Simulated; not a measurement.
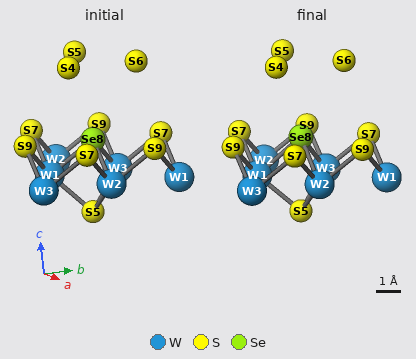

The structure of crystalline W₃SeS₅ (set up in Cm) before (left) and after (right) a relaxation, at one scale.

The picture is a ball-and-stick view of the atoms within 4.2 Å of the atom that moves most (axes of the conventional cell (2 times the calculation's cell)), seen slightly off an axis. Lengths and directions refer to the drawn axes.

Case: 1 of 6 S sites taken by Se, cell and atoms relaxed.

The calculation used DFT r2SCAN, scalar-relativistic, plane waves, PAW.

Input file:
```yaml
crystal:
  lattice:
    - [0.0, -5.5504025171, 0.0]
    - [4.8067895811, -2.7752012586, 0.0]
    - [0.0, -1.8501341724, 6.6114749297]
  atoms:
    - { symbol: W, position: [0.6659928161, 0.6666666667, 0.0020215518] }
    - { symbol: W, position: [0.3326594827, 0.3333333333, 0.0020215518] }
    - { symbol: W, position: [0.9993261494, 0.0, 0.0020215518] }
    - { symbol: S, position: [0.2531972815, 0.6666666667, 0.2404081555] }
    - { symbol: S, position: [0.9198639482, 0.3333333333, 0.2404081555] }
    - { symbol: S, position: [0.5865306148, 1.0, 0.2404081555] }
    - { symbol: S, position: [0.4121099024, 0.6666666667, 0.7636702928] }
    - { symbol: Se, position: [0.0787765691, 0.3333333333, 0.7636702928] }
    - { symbol: S, position: [0.7454432357, 0.0, 0.7636702928] }
basis:
  ecutwfc: 500
kpoints:
  mp_grid: { grid: [6, 6, 4] }
hamiltonian:
  xc: r2scan
scf:
  occupations: { method: gaussian, width: 0.02 }
output:
  forces: true
  stress: true
  eigenvalues: true
relax:
  adjacent_minimum: "off"
  f_tol: 0.015
  max_steps: 60
  cell: { stress_tol: 0.15 }
```

Run as
```bash
dft run input.yaml --threads 2 --pin off --max-ram 5120MiB --backend cpu --events-out ev --progress --plain --runs-dir out
```

### Summarise the run.

The energy falls by 24.8 meV per atom in 4 accepted moves (5 points after the start). The largest force component goes from 2.6 to 0.014 eV/Å. The pressure goes from 0.36 to 0.06 GPa. At 1 point the geometry stayed and the basis and grid were re-selected for the new cell (energy shift of less than 0.05 meV per atom at most each time). The atom that moves furthest relative to the cell is Se8 (0.11 Å along [1 0 3]). By element the largest moves are Se 0.11 Å, S 0.05 Å, W 0.03 Å. Cell: a 5.550 → 5.545 Å (−0.1 %), b 9.614 → 9.604 Å (−0.1 %), c 6.865 → 6.891 Å (+0.4 %), β 105.6° → 105.5°. Volume +0.2 %. Among the contacts that change: W1–Se8 2.430 → 2.535 Å, W1–W2 3.205 → 3.233 Å, W1–W2 (another image) 3.205 → 3.186 Å, W1–S4 2.430 → 2.412 Å. Bond angles that change, for instance: W1–Se8–W2 82.5° → 79.2°. The space group stays Cm (No. 8). Cost: 3.8 min on 2 threads of Arm Neoverse V2, with other jobs on the host, peak memory 1.1 GiB.

Limits of the set-up: without a dispersion correction the spacing of layers or molecules that only dispersion holds together is unreliable.
